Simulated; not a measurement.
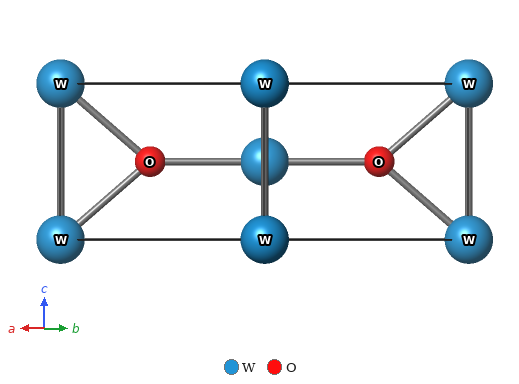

Ball-and-stick representation of a periodic structure, projected along [110]. The box is the conventional unit cell; atoms on or close to its faces, edges and corners are drawn wherever they repeat.

The lattice constants are a = 5.00 Å, b = 5.00 Å, c = 2.70 Å, α = 90.00°, β = 90.00°, γ = 90.00°.

The composition is WO$_{2}$.

**What is the coordination of O?**

Each O has three W at about 2.0 to 2.1 Å.

**Describe the connectivity.**

The bonds build a three-dimensional framework.

Provenance: a structure based on an entry of the Crystallography Open Database. It is drawn as it came out of a relaxation with DFT PBE, scalar-relativistic, plane waves, PAW.

Run time: a run of the PBE cell relaxation behind this (6 atoms in its input) took 89 s (wall time) on one thread of Arm Neoverse V1. The host was shared, and the program was a development build.
